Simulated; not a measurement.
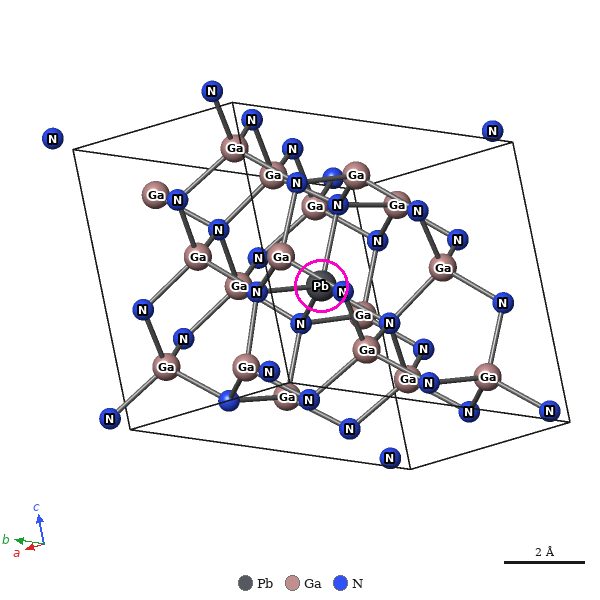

View from a general direction, drawn as a ball-and-stick model. The supercell is outlined; an atom on or near a face, edge or corner is repeated at each equivalent position. The host is GaN, in a cell of 36 sites, and the cell carries a charge of +1. A ring marks the defect's site.

Spot the defect.

Answer. Lead on a gallium site (a substitutional impurity). It is bonded to four N in a tetrahedral arrangement at about 2.1 Å.

The atoms were relaxed in the host's cell with DFT PBEsol, scalar-relativistic, plane waves, PAW.

Cost: the PBEsol relaxation behind this (36 atoms in its input) took 18 s on 8 threads of AMD EPYC 9B14 (Zen 4), with a peak memory of 1.3 GiB. The machine was shared, so the time is rough. The program was a development build.
